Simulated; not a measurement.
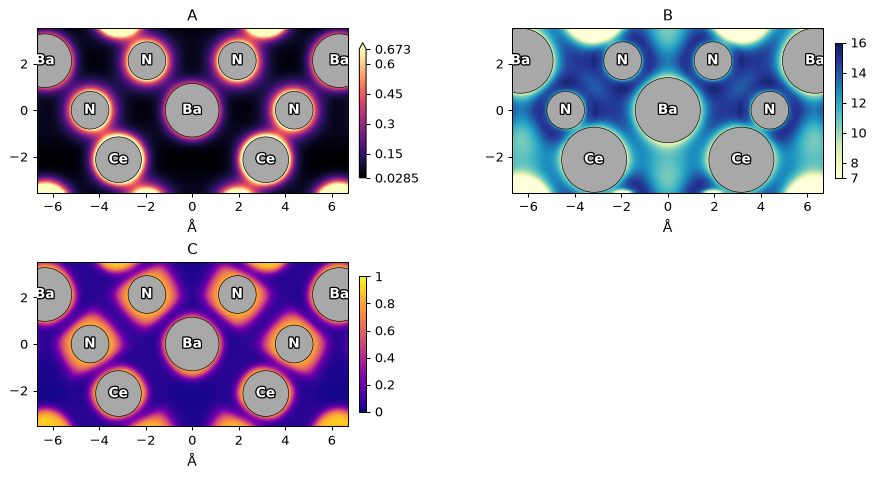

BaCeN₂: 3 fields on the (110) plane of the conventional cell, with unlabelled colour scales. Grey discs cover the atomic cores.

Space group P6₃/mmc; a structure from a database of computed crystals, not necessarily the ambient phase; computed without spin polarisation; no Hubbard U on the f states and no spin–orbit coupling.

Computed with an electronic-structure code, DFT PBE, scalar-relativistic, plane waves, PAW.

```
Ba Ce N
1.0
     3.68701    0.00000    0.00000
    -1.84350    3.19304    0.00000
     0.00000    0.00000   12.65988
Ba Ce N
2 2 4
Cartesian
  0.0000 2.1287 9.4949
  1.8435 1.0643 3.1650
  0.0000 0.0000 0.0000
  0.0000 0.0000 6.3299
  0.0000 2.1287 5.1074
  1.8435 1.0643 11.4373
  0.0000 2.1287 1.2226
  1.8435 1.0643 7.5525
```

The panels show electron localisation function, electrostatic potential energy of an electron and valence pseudo-density in some order. Assign them.

Panel A: valence pseudo-density. Panel B: electrostatic potential energy of an electron (low next to the atoms, rising into the space between them). Panel C: electron localisation function. From the grid: Ce–N (2.45 Å): ρ at the midpoint is about 0.47 e/Å³; the ELF peaks at about 0.80 in the valence shell of N, 0.6 Å from its nucleus, and drops to about 0.25 between the two atoms; no localised pair shows between them. Ba–N (2.88 Å): ρ is about 0.2 e/Å³ halfway; the ELF is about 0.15 at the midpoint; a closed-shell, largely ionic contact.

Timing: the PBE cell relaxation behind this (8 atoms in its input) took 27 s on 8 threads of Arm Neoverse N1, with a peak memory of 0.8 GiB. The command was `dft run input.yaml --threads 8 --pin off --max-ram 14336MiB --backend cpu --events-out ev --progress --plain --runs-dir out`. The host was shared with other jobs. The program was a development build.
